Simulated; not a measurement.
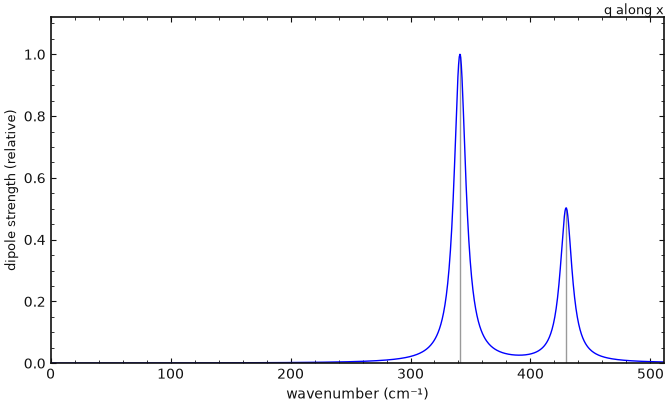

Caption: Polar optical modes, transverse and longitudinal, approaching the zone centre along x for MgS, space group F-43m (No. 216). Lines are broadened by Lorentzians of 12 cm⁻¹ full width; the spectrum is scaled to its strongest line.

The transverse (TO, twofold) lines lie at 341.2 and the longitudinal (LO) ones at 429.7 cm⁻¹, the same along x, y and z by the cubic symmetry.

Calculation: optical phonons of an insulator on the approach to the zone centre along x, y and z with the field of polar modes, imaginary frequencies are negative; plane waves with PAW datasets. Level: PBEsol, no spin polarisation.

```tsv
setting	value
wave cutoff	420 eV
k mesh	8×8×8
occupations	fixed
pressure	1 GPa
```

Structure:
```
Mg S
1.0
     0.00000    2.81007    2.81007
     2.81007    0.00000    2.81007
     2.81007    2.81007    0.00000
Mg S
1 1
Direct
  0.00000 0.00000 0.00000
  0.75000 0.75000 0.75000
```

Time and hardware: the PBEsol phonon run behind this needed 70 s of wall time on one thread (processor not recorded). The command was `dft run input.yaml --threads 1 --pin off --max-ram 1228MiB --backend cpu --events-out ev --progress --plain --runs-dir out`. The program was a development build.
